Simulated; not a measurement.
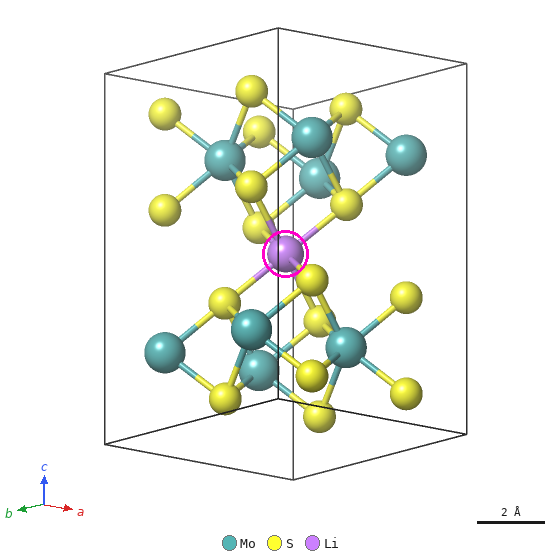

This ball-and-stick model is shown from a general direction. The wireframe shows the supercell. The host is MoS2, in a cell of 24 sites, and the cell carries a charge of +1. A ring marks the defect's site.

> What kind of defect was put in?

An interstitial lithium atom. It is bonded to six S in a distorted octahedral arrangement at about 2.4 Å. Some metal-metal contacts may not be counted.

The atoms were relaxed in the host's cell with DFT PBE+D3(BJ), scalar-relativistic, plane waves, PAW.

The PBE+D3(BJ) relaxation behind this took 34 s on 4 threads of Intel Xeon at 2.5 GHz (Skylake/Cascade Lake). Shared machine; development build.
